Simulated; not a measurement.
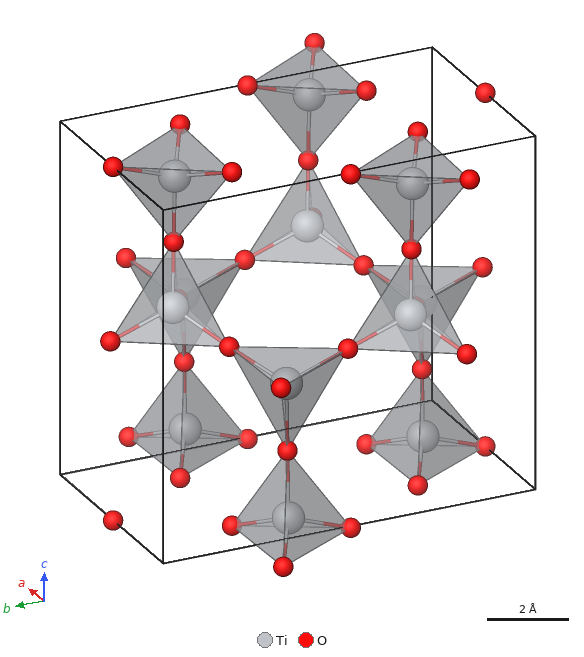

Polyhedral representation of a periodic structure, projected from a general direction. The wireframe shows the conventional unit cell. A few atoms beyond the faces are included.

TiO2, space group C222_1 (No. 20), a = 5.90 Å, b = 10.23 Å, c = 9.62 Å, α = 90.00°, β = 90.00°, γ = 90.00°.

Method: DFT r2SCAN, scalar-relativistic, plane waves, PAW; wavefunction cutoff 500 eV, k-points about 0.20 Å⁻¹ apart, Gaussian smearing of 0.02 eV, no spin polarisation.

> Is it conducting or gapped at this level?

An insulator at this level, with a gap of 3.81 eV.

> Give the pressure and its sign.

The computed pressure is 0.0 GPa, close to zero.

The cell started as a structure listed in the Materials Project, with elements exchanged, so it need not be a known form of the compound. Earlier steps of the study, as a rule a relaxation of our own, may have changed the cell and positions, so they can lie some per cent off the listed ones. It went into a calculation with the program.

Cost: the run behind this (12 atoms in its input, 2 SCF iterations) needed 2.4 min of wall time on 2 threads of virtual AMD Turin (Zen 5), with a peak memory of 1.4 GiB. The host was shared with other jobs. The program was a development build.
